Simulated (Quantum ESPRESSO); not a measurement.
**Run report: TiC, projected density-of-states run (part 2 of 2)**

The same run, continued: TiC (2 atoms in the cell); Kohn-Sham DFT of a periodic cell, PBEsol, DFT+U, SSSP 1.3 efficiency PBE, no spin polarisation (Quantum ESPRESSO 7.5); cutoff 748.31 eV, 11×11×11 k-mesh, fermi-dirac of 0.05 eV. The structure derives from a Materials Project entry.

Geometry of the input (Å; fractional positions):
```
0.0000  2.1657  2.1657
2.1657  0.0000  2.1657
2.1657  2.1657  0.0000
Ti 0.0000  0.0000  0.0000
C  0.5000  0.5000  0.5000
```

The program's output, continued:
```
          k = 0.1928 0.0643-0.0643 (   936 PWs)   bands (ev):

   -42.2060 -18.3816 -18.2932 -18.2848   3.0446  13.2479  14.3781  14.5890
    16.0007  16.8062  17.9027  18.5606  19.8568  26.2984  28.6700  33.2203
    33.3295

          k = 0.2571 0.1286-0.1286 (   945 PWs)   bands (ev):

   -42.1873 -18.5055 -18.3090 -18.2964   3.7569  12.0676  13.2260  13.6223
    16.4810  17.2925  18.2727  19.8969  21.1827  26.2349  28.8763  32.1627
    32.2144

          k = 0.3214 0.1928-0.1928 (   938 PWs)   bands (ev):

   -42.1678 -18.6300 -18.3207 -18.3135   4.6640  10.7814  12.4382  12.8386
    17.0841  17.8409  18.6932  21.1392  22.2045  25.0972  29.7897  30.7617
    31.0590

          k = 0.3857 0.2571-0.2571 (   944 PWs)   bands (ev):

   -42.1539 -18.7167 -18.3304 -18.3245   5.5596   9.6269  12.0594  12.3254
    17.7005  18.1869  19.0909  22.1788  22.5122  24.1056  29.4954  30.1689
    30.9871

          k =-0.2571-0.3857 0.3857 (   944 PWs)   bands (ev):

   -42.1501 -18.7398 -18.3416 -18.3192   5.9057   9.2096  12.0324  12.1131
    18.0818  18.1405  19.2027  22.2855  22.8581  23.6906  29.2114  29.9075
    31.3375

          k =-0.1928-0.3214 0.3214 (   941 PWs)   bands (ev):

   -42.1577 -18.6929 -18.3432 -18.3066   5.3030   9.9521  12.2113  12.3279
    17.7283  17.9841  18.9534  21.6830  22.8959  24.1514  29.4542  30.5219
    30.9990

          k =-0.1286-0.2571 0.2571 (   944 PWs)   bands (ev):

   -42.1741 -18.5903 -18.3341 -18.2906   4.3651  11.2458  12.6144  12.9183
    17.1462  17.5800  18.5277  20.6078  22.1973  25.3798  29.1596  31.1480
    31.9342

          k =-0.0643-0.1928 0.1928 (   936 PWs)   bands (ev):

   -42.1940 -18.4641 -18.3162 -18.2763   3.5020  12.6755  13.2993  13.7474
    16.5998  17.1359  18.1031  19.3357  20.9783  26.3143  28.5334  32.0566
    33.6532

          k =-0.0000-0.1286 0.1286 (   935 PWs)   bands (ev):

   -42.2111 -18.3572 -18.2921 -18.2682   2.8753  14.0355  14.2098  14.6438
    16.2402  16.7224  17.6917  18.2321  19.5186  26.0136  28.5987  33.1276
    34.7781

          k = 0.2571 0.0000-0.0000 (   950 PWs)   bands (ev):

   -42.1976 -18.4000 -18.3137 -18.3137   3.2947  12.4518  14.7998  14.7998
    15.2098  16.8672  18.4526  18.4526  20.2094  26.9433  28.9017  33.0280
    33.0280

          k = 0.3214 0.0643-0.0643 (   950 PWs)   bands (ev):

   -42.1821 -18.4865 -18.3342 -18.3306   3.8223  11.6691  13.8551  14.2545
    15.5828  17.2644  18.7412  19.1157  21.0075  27.4064  28.8491  31.4194
    32.6232

          k = 0.3857 0.1286-0.1286 (   944 PWs)   bands (ev):

   -42.1644 -18.5898 -18.3530 -18.3482   4.5361  10.9561  12.7998  13.4740
    16.2014  17.8941  18.9290  19.9757  21.7603  26.7352  29.2701  30.0354
    32.0126

          k = 0.4500 0.1928-0.1928 (   940 PWs)   bands (ev):

   -42.1501 -18.6692 -18.3821 -18.3513   5.2790  10.2553  12.1137  12.8228
    16.9172  18.2883  19.0715  20.9465  21.9500  25.7318  29.2438  30.0362
    31.4460

          k =-0.1928-0.4500 0.4500 (   943 PWs)   bands (ev):

   -42.1438 -18.7009 -18.4082 -18.3425   5.7556   9.7556  11.9109  12.4061
    17.6446  18.2392  19.0647  21.6109  21.9558  25.0349  28.8966  30.6761
    31.1933

          k =-0.1286-0.3857 0.3857 (   943 PWs)   bands (ev):

   -42.1475 -18.6783 -18.4203 -18.3246   5.5965   9.9109  12.0817  12.2559
    17.8442  18.1002  18.9992  20.9370  22.7000  24.9819  28.6149  30.9545
    31.4465

          k =-0.0643-0.3214 0.3214 (   936 PWs)   bands (ev):

   -42.1601 -18.6134 -18.4093 -18.3033   4.9253  10.6743  12.3741  12.5196
    17.3188  18.0989  18.9436  20.0619  22.8009  25.6892  28.1902  31.0606
    32.3493

          k = 0.0000-0.2571 0.2571 (   937 PWs)   bands (ev):

   -42.1774 -18.5335 -18.3707 -18.2852   4.1466  11.6751  12.7385  13.1360
    16.8581  17.7666  18.6897  19.3451  22.1477  26.4740  28.0315  31.3003
    33.7711

          k = 0.3857 0.0000-0.0000 (   950 PWs)   bands (ev):

   -42.1705 -18.5218 -18.3602 -18.3602   4.1095  11.2159  14.5591  14.5816
    14.5816  17.1392  19.0417  19.0417  21.0741  28.0484  29.1200  30.4290
    32.9731

          k = 0.4500 0.0643-0.0643 (   939 PWs)   bands (ev):

   -42.1561 -18.5887 -18.3869 -18.3789   4.5493  10.9107  13.5034  14.1989
    15.2904  17.6493  19.0858  19.2598  21.3817  27.8846  28.8927  29.5741
    33.0854

          k = 0.5143 0.1286-0.1286 (   949 PWs)   bands (ev):

   -42.1435 -18.6405 -18.4280 -18.3844   5.0440  10.7655  12.5177  13.5278
    16.0412  18.3305  19.0507  19.7011  21.4061  27.3035  28.5728  29.4920
    32.9995

          k =-0.1286-0.5143 0.5143 (   947 PWs)   bands (ev):

   -42.1368 -18.6534 -18.4781 -18.3749   5.4658  10.6299  11.8537  12.9339
    16.8642  18.4026  19.0221  20.6887  20.9938  26.6130  28.7492  29.6633
    32.9326

          k =-0.0643-0.4500 0.4500 (   951 PWs)   bands (ev):

   -42.1379 -18.6316 -18.5137 -18.3534   5.6433  10.3703  11.7711  12.5282
    17.7014  18.0796  19.0809  20.3427  21.8206  26.2126  28.3126  30.3340
    32.9972

          k =-0.0000-0.3857 0.3857 (   945 PWs)   bands (ev):

   -42.1466 -18.6175 -18.4874 -18.3267   5.4340  10.3350  12.0683  12.3411
    17.6624  18.2636  19.1871  19.8022  22.6400  26.0438  27.8055  30.8653
    32.9432

          k = 0.5143 0.0000-0.0000 (   950 PWs)   bands (ev):

   -42.1456 -18.6282 -18.4031 -18.4031   4.6771  10.9130  14.0301  14.6345
    14.6345  17.4008  19.0679  19.0679  21.2013  27.1418  29.2691  29.7988
    33.9799

          k = 0.5785 0.0643-0.0643 (   953 PWs)   bands (ev):

   -42.1363 -18.6607 -18.4322 -18.4132   4.8932  11.0378  13.2640  14.3135
    15.2224  17.9686  18.9698  18.9935  21.0026  26.8785  29.0801  29.6672
    34.4673

          k =-0.0643-0.5785 0.5785 (   948 PWs)   bands (ev):

   -42.1312 -18.6550 -18.4863 -18.4060   5.1698  11.2403  12.2700  13.6405
    15.9912  18.5824  18.9673  19.3534  20.6414  27.2242  28.7896  29.3370
    34.6349

          k =-0.0000-0.5143 0.5143 (   941 PWs)   bands (ev):

   -42.1318 -18.6084 -18.5527 -18.3837   5.4548  11.2226  11.5045  13.0048
    16.8521  18.3736  19.1001  20.2794  20.5972  27.1321  28.6559  29.3971
    34.3623

          k = 0.6428-0.0000 0.0000 (   950 PWs)   bands (ev):

   -42.1308 -18.6891 -18.4287 -18.4287   4.8572  11.2083  13.7403  14.7731
    14.7731  17.5621  18.8621  18.8621  20.7399  26.3286  29.3443  29.9010
    35.3560

          k =-0.0000-0.6428 0.6428 (   958 PWs)   bands (ev):

   -42.1289 -18.6863 -18.4495 -18.4260   4.9525  11.3025  13.1668  14.3931
    15.2315  18.1359  18.7711  18.8616  20.5967  26.5625  29.1888  29.7256
    35.4854

          k = 0.2571 0.1286 0.0000 (   940 PWs)   bands (ev):

   -42.1921 -18.4518 -18.3291 -18.2908   3.5278  12.3154  13.8134  13.9334
    16.1403  17.2146  18.4637  18.8557  20.8940  26.8276  28.5319  31.9247
    33.7490

          k = 0.3214 0.1928-0.0643 (   943 PWs)   bands (ev):

   -42.1739 -18.5531 -18.3609 -18.3031   4.2505  11.3731  12.8959  13.2413
    16.5888  17.7263  18.7383  19.7151  21.9370  26.5035  28.5983  30.9073
    32.7335

          k = 0.3857 0.2571-0.1286 (   942 PWs)   bands (ev):

   -42.1570 -18.6489 -18.3797 -18.3204   5.0745  10.4076  12.2596  12.6618
    17.1608  18.1134  18.9746  20.7146  22.4603  25.4431  29.0530  30.3957
    31.6489

          k =-0.2571-0.3857 0.5143 (   947 PWs)   bands (ev):

   -42.1469 -18.7060 -18.3869 -18.3338   5.7205   9.6710  11.9932  12.3147
    17.7454  18.1933  19.0778  21.5908  22.3519  24.7333  29.0025  30.6444
    31.0531

          k = 0.3857 0.1286-0.0000 (   939 PWs)   bands (ev):

   -42.1672 -18.5512 -18.3779 -18.3401   4.3247  11.1253  13.4451  13.6799
    15.8580  17.6671  19.0339  19.2655  21.5274  27.7786  28.6308  29.9842
    33.3702

          k = 0.4500 0.1928-0.0643 (   945 PWs)   bands (ev):

   -42.1520 -18.6170 -18.4148 -18.3559   4.9249  10.7196  12.6099  13.1412
    16.4414  18.2070  19.0681  19.7208  21.8360  27.1760  28.8519  29.2350
    32.9131

          k =-0.1928-0.4500 0.5785 (   937 PWs)   bands (ev):

   -42.1415 -18.6586 -18.4448 -18.3664   5.4533  10.3929  12.0065  12.7182
    17.1018  18.3485  19.0208  20.5470  21.6041  26.3596  28.8621  29.7397
    32.3667

          k =-0.1286-0.3857 0.5143 (   954 PWs)   bands (ev):

   -42.1390 -18.6634 -18.4664 -18.3601   5.6774  10.1938  11.8640  12.4596
    17.7736  18.0419  18.9884  20.9050  21.5838  25.9731  28.6596  30.3677
    32.1377

          k =-0.0643-0.3214 0.4500 (   943 PWs)   bands (ev):

   -42.1452 -18.6369 -18.4646 -18.3406   5.4399  10.3296  12.0949  12.4211
    17.5129  18.2667  19.0506  20.1263  22.2810  26.1692  28.2547  30.3495
    32.6367

          k = 0.0000-0.2571 0.3857 (   940 PWs)   bands (ev):

   -42.1582 -18.5971 -18.4252 -18.3182   4.8758  10.7721  12.5862  12.6067
    17.0073  18.2124  19.0688  19.6034  22.4354  26.6410  27.9549  30.4092
    33.2349

          k = 0.5143 0.1286 0.0000 (   946 PWs)   bands (ev):

   -42.1443 -18.6293 -18.4228 -18.3941   4.8633  10.8733  13.1382  13.7267
    15.7346  18.0519  19.0682  19.1736  21.3424  27.6037  28.8663  29.1510
    33.9511

          k =-0.1286-0.5143 0.6428 (   946 PWs)   bands (ev):

   -42.1355 -18.6436 -18.4680 -18.4038   5.1977  10.9909  12.3772  13.2023
    16.4117  18.5070  18.9695  19.4307  21.0268  27.6301  28.6169  29.1029
    33.8390

          k =-0.0643-0.4500 0.5785 (   945 PWs)   bands (ev):

   -42.1324 -18.6198 -18.5269 -18.3938   5.4733  11.0569  11.7101  12.7990
    17.1132  18.3361  18.9934  20.3842  20.5109  27.3061  28.6658  29.4773
    33.5399

          k = 0.0000-0.3857 0.5143 (   942 PWs)   bands (ev):

   -42.1361 -18.5997 -18.5447 -18.3689   5.5858  10.6326  11.7789  12.5098
    17.8393  17.9462  19.1340  19.9639  21.5128  26.9174  28.1734  30.1418
    33.3240

          k =-0.0643-0.5785 0.7071 (   958 PWs)   bands (ev):

   -42.1307 -18.6708 -18.4495 -18.4291   5.0174  11.2365  12.9823  13.7848
    15.7635  18.3614  18.8558  18.8636  20.6973  26.9667  29.0288  29.5119
    34.8700

          k =-0.0000-0.5143 0.6428 (   948 PWs)   bands (ev):

   -42.1293 -18.6462 -18.4947 -18.4215   5.2247  11.3996  12.2227  13.2160
    16.4270  18.6215  18.9047  19.2741  20.4439  27.6103  28.8315  29.1339
    34.4574

          k =-0.1928-0.4500 0.7071 (   943 PWs)   bands (ev):

   -42.1407 -18.6242 -18.4755 -18.3766   5.2962  10.7139  12.3070  12.6525
    17.0395  18.4172  19.0852  19.5255  21.6003  27.6269  28.2632  29.2199
    33.5264

          k =-0.1286-0.3857 0.6428 (   943 PWs)   bands (ev):

   -42.1340 -18.6173 -18.5157 -18.3959   5.5224  10.8561  11.8829  12.4963
    17.6194  18.1284  18.9570  20.0929  20.9482  27.3879  28.5365  29.7230
    32.9576

          k =-0.0643-0.4500 0.7071 (   951 PWs)   bands (ev):

   -42.1304 -18.6216 -18.5054 -18.4288   5.3534  11.3284  12.1767  12.5645
    17.1259  18.4877  18.8695  19.4598  20.5226  28.5277  28.5383  28.8124
    33.5272

          k = 0.0000-0.3857 0.6428 (   943 PWs)   bands (ev):

   -42.1299 -18.5788 -18.5568 -18.4254   5.4763  11.5385  11.6624  12.3890
    17.6912  18.1556  18.8857  20.0595  20.1285  28.2041  28.5365  29.5406
    32.8809

     the Fermi energy is    15.1300 ev

!    total energy              =    -137.13522544 Ry
     estimated scf accuracy    <          3.3E-10 Ry
     smearing contrib. (-TS)   =      -0.00019334 Ry
     internal energy E=F+TS    =    -137.13503210 Ry

     The total energy is F=E-TS. E is the sum of the following terms:
     one-electron contribution =     -29.08963379 Ry
     hartree contribution      =      22.49624454 Ry
     xc contribution           =     -22.40877953 Ry
     ewald contribution        =    -102.40301018 Ry
     Hubbard energy            =       0.18855608 Ry
     one-center paw contrib.   =      -5.91840922 Ry

     convergence has been achieved in  13 iterations

     negative rho (up, down):  7.919E-04 0.000E+00

     Forces acting on atoms (cartesian axes, Ry/au):

     atom    1 type  1   force =     0.00000000    0.00000000   -0.00000000
     atom    2 type  2   force =    -0.00000000   -0.00000000    0.00000000

     Total force =     0.000000     Total SCF correction =     0.000000

     Computing stress (Cartesian axis) and pressure

     negative rho (up, down):  7.919E-04 0.000E+00
          total   stress  (Ry/bohr**3)                   (kbar)     P=      -10.97
  -0.00007455   0.00000000   0.00000000          -10.97        0.00        0.00
   0.00000000  -0.00007455   0.00000000            0.00      -10.97        0.00
   0.00000000   0.00000000  -0.00007455            0.00        0.00      -10.97

=------------------------------------------------------------------------------=
   JOB DONE.
=------------------------------------------------------------------------------=
```

File pp_potential.out:
```
This program is part of the open-source Quantum ESPRESSO suite
     for quantum simulation of materials; please cite
         "P. Giannozzi et al., J. Phys.:Condens. Matter 21 395502 (2009);
         "P. Giannozzi et al., J. Phys.:Condens. Matter 29 465901 (2017);
         "P. Giannozzi et al., J. Chem. Phys. 152 154105 (2020);
          URL
     in publications or presentations arising from this work. More details at

     ./tmp/pwscf.save/
     file C.pbe-n-kjpaw_psl.1.0.0.UPF: wavefunction(s)  2S 2P renormalized

     IMPORTANT: XC functional enforced from input :
     Exchange-correlation= PBESOL
                           (   1   4  10   8   0   0   0)
     Any further DFT definition will be discarded
     Please, verify this is what you really want

     G-vector sticks info
     --------------------
     sticks:   dense  smooth     PW     G-vecs:    dense   smooth      PW
     Sum        1027     511    163                21331     7631    1411

     Using Slab Decomposition

     Check: negative core charge=   -0.000005

     negative rho (up, down):  7.919E-04 0.000E+00

     Calling punch_plot, plot_num =  11
     Writing data to file  potential.dat
     Reading data from file  potential.dat

     Writing data to be plotted to file potential.cube
     Plot Type: 3D                     Output format: Gaussian cube

=------------------------------------------------------------------------------=
   JOB DONE.
=------------------------------------------------------------------------------=
```

File projwfc.out:
```
This program is part of the open-source Quantum ESPRESSO suite
     for quantum simulation of materials; please cite
         "P. Giannozzi et al., J. Phys.:Condens. Matter 21 395502 (2009);
         "P. Giannozzi et al., J. Phys.:Condens. Matter 29 465901 (2017);
         "P. Giannozzi et al., J. Chem. Phys. 152 154105 (2020);
          URL
     in publications or presentations arising from this work. More details at

     ./tmp/pwscf.save/
     file C.pbe-n-kjpaw_psl.1.0.0.UPF: wavefunction(s)  2S 2P renormalized

     IMPORTANT: XC functional enforced from input :
     Exchange-correlation= PBESOL
                           (   1   4  10   8   0   0   0)
     Any further DFT definition will be discarded
     Please, verify this is what you really want

     G-vector sticks info
     --------------------
     sticks:   dense  smooth     PW     G-vecs:    dense   smooth      PW
     Sum        1027     511    163                21331     7631    1411

     Using Slab Decomposition

     Check: negative core charge=   -0.000005

     negative rho (up, down):  7.919E-04 0.000E+00

     Optimized tetrahedron method (read from file)
     [opt_tetra]  Optimized tetrahedron method is used.

     Calling projwave ....

  Problem Sizes
  natomwfc =           14
  nbnd     =           17
  nkstot   =          165
  npwx     =          958
  nkb      =           26

     Atomic states used for projection
     (read from pseudopotential files):

     state #   1: atom   1 (Ti ), wfc  1 (l=0 m= 1)
     state #   2: atom   1 (Ti ), wfc  2 (l=1 m= 1)
     state #   3: atom   1 (Ti ), wfc  2 (l=1 m= 2)
     state #   4: atom   1 (Ti ), wfc  2 (l=1 m= 3)
     state #   5: atom   1 (Ti ), wfc  3 (l=0 m= 1)
     state #   6: atom   1 (Ti ), wfc  4 (l=2 m= 1)
     state #   7: atom   1 (Ti ), wfc  4 (l=2 m= 2)
     state #   8: atom   1 (Ti ), wfc  4 (l=2 m= 3)
     state #   9: atom   1 (Ti ), wfc  4 (l=2 m= 4)
     state #  10: atom   1 (Ti ), wfc  4 (l=2 m= 5)
     state #  11: atom   2 (C  ), wfc  1 (l=0 m= 1)
     state #  12: atom   2 (C  ), wfc  2 (l=1 m= 1)
     state #  13: atom   2 (C  ), wfc  2 (l=1 m= 2)
     state #  14: atom   2 (C  ), wfc  2 (l=1 m= 3)

[... projections at each k point ...]
Lowdin Charges:

     Atom #   1: total charge =  10.7319, s =  2.4442,
     Atom #   1: total charge =  10.7319, p =  5.9838, pz=  1.9946, px=  1.9946, py=  1.9946,
     Atom #   1: total charge =  10.7319, d =  2.3039, dz2=  0.6545, dxz=  0.3316, dyz=  0.3316, dx2-y2=  0.6545, dxy=  0.3316,
     Atom #   2: total charge =   5.1680, s =  1.5058,
     Atom #   2: total charge =   5.1680, p =  3.6622, pz=  1.2207, px=  1.2207, py=  1.2207,
     Atom #   2: total charge =   5.1680, d =  0.0000, dz2=  0.0000, dxz=  0.0000, dyz=  0.0000, dx2-y2=  0.0000, dxy=  0.0000,
     Spilling Parameter:   0.0063

=------------------------------------------------------------------------------=
   JOB DONE.
=------------------------------------------------------------------------------=
```

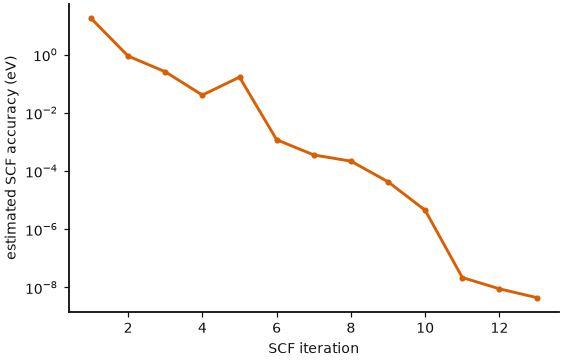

Figure 1. Convergence of the self-consistent field: estimated SCF accuracy against the iteration. The field takes 13 iterations in all.

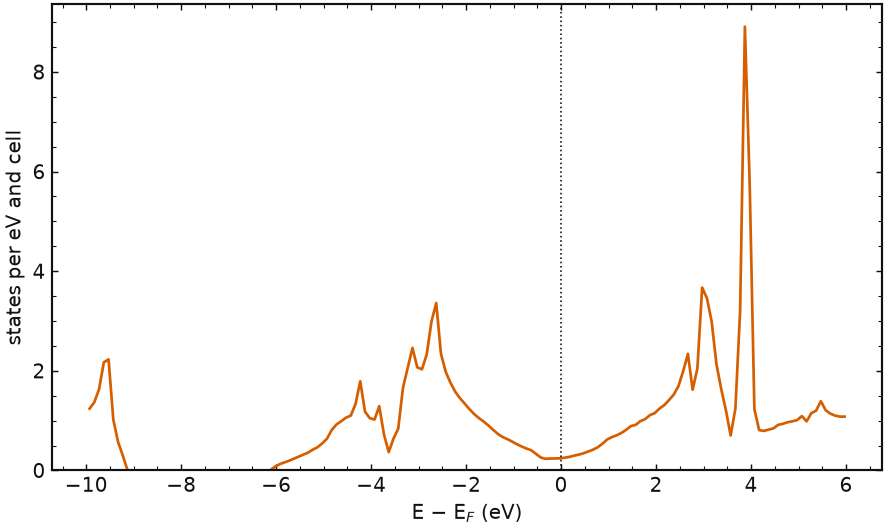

Figure 2. Density of states from the levels on the mesh of the run, whose fine structure reflects that mesh, with energies from the Fermi level of the run. At the top of the window the curve may fall because the computed bands end.

Summary:

| quantity | value |
| --- | --- |
| outcome | converged |
| space group (tolerance 0.01 Å) | Fm-3m (225) |
| electrons treated | 16 |
| free energy | −1865.8198 eV |
| Fermi energy | 15.130 eV |
| gap on the k-point mesh | none (metallic) |
| pressure | −1.10 GPa |
| largest force (length of the vector) | under 0.001 eV/Å |
| wall time | 78 s |
| peak memory | 0.13 GiB |

Further notes kept with the run: potentials made for another functional. Notes on the run: negative rho. Points of doubt noted for this run: potentials made for another functional.

Hardware: one thread of Intel Xeon Platinum 8259CL (Skylake/Cascade Lake). The host was shared with other jobs.
